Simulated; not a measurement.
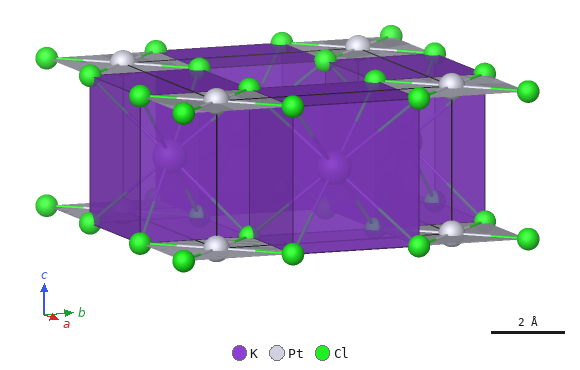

This is the input geometry for a relaxation of solid K$_{2}$PtCl$_{4}$ (built on the database type). The picture is a polyhedral view of the cell of the calculation, seen slightly off an axis.

Case: structure reported for this formula (P4/mmm, No. 123).

These are results of an electronic-structure code, DFT PBE, scalar-relativistic, plane waves, PAW, not measurements.

Input file:
```yaml
crystal:
  lattice:
    - [7.024, 0.0, 0.0]
    - [0.0, 7.024, 0.0]
    - [0.0, 0.0, 4.147]
  atoms:
    - { symbol: K, position: [0.0, 0.5, 0.5] }
    - { symbol: K, position: [0.5, 0.0, 0.5] }
    - { symbol: Pt, position: [0.0, 0.0, 0.0] }
    - { symbol: Cl, position: [0.2323, 0.2323, 0.0] }
    - { symbol: Cl, position: [0.7677, 0.2323, 0.0] }
    - { symbol: Cl, position: [0.7677, 0.7677, 0.0] }
    - { symbol: Cl, position: [0.2323, 0.7677, 0.0] }
basis:
  ecutwfc: 420
kpoints:
  mp_grid: { grid: [4, 4, 8] }
hamiltonian:
  xc: pbe
scf:
  occupations: { method: gaussian, width: 0.02 }
output:
  forces: true
  stress: true
  eigenvalues: true
relax:
  adjacent_minimum: "off"
  f_tol: 0.01
  max_steps: 80
  cell: { stress_tol: 0.05 }
```

Run as
```bash
dft run input.yaml --threads 1 --pin off --max-ram 2560MiB --backend cpu --events-out ev --progress --plain --runs-dir out
```

Predict the outcome.

The largest moves relative to the cell, 0.018 Å, are those of Cl4, Cl5, Cl6 and Cl7. Cl4 goes along [−1 −1 0]. Pt and K stay in place. The drawn cell changes as follows: a = b 7.024 → 7.132 Å (+1.5 %), c 4.147 → 4.258 Å (+2.7 %); the volume changes by +5.9 %. Among the contacts that change: K1–Cl4 3.240 → 3.306 Å, Pt3–Cl4 2.308 → 2.326 Å. The space group stays P4/mmm (No. 123). Over 3 accepted moves (4 points after the start) the energy falls by 5.0 meV per atom. The largest force component goes from 0.15 to 0.0011 eV/Å. Pressure: 1.26 GPa at the start and −0.01 GPa at the end. At 1 point the geometry stayed and the basis and grid were re-selected for the new cell (energy shift of 0.1 meV per atom at most each time). The run took 2.2 min on 1 thread of Arm Neoverse N1 (shared host), peak memory 0.54 GiB.

History of the run:

```csv
step,"E − E(0), meV/atom","largest force component, eV/Å","pressure, GPa","volume, Å³/atom",note
0,0.00,0.1498,1.26,29.228,
1,-4.06,0.0010,0.33,30.142,
2,-4.87,0.0048,0.04,30.873,
3,-4.89,0.0011,-0.01,30.944,
4,-4.99,0.0011,-0.01,30.944,"same geometry, new basis"
```

After the run, drawn alike:

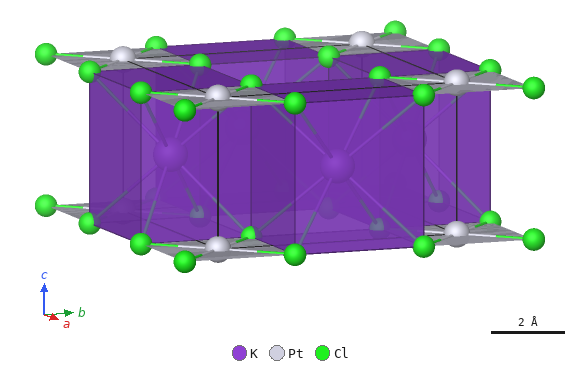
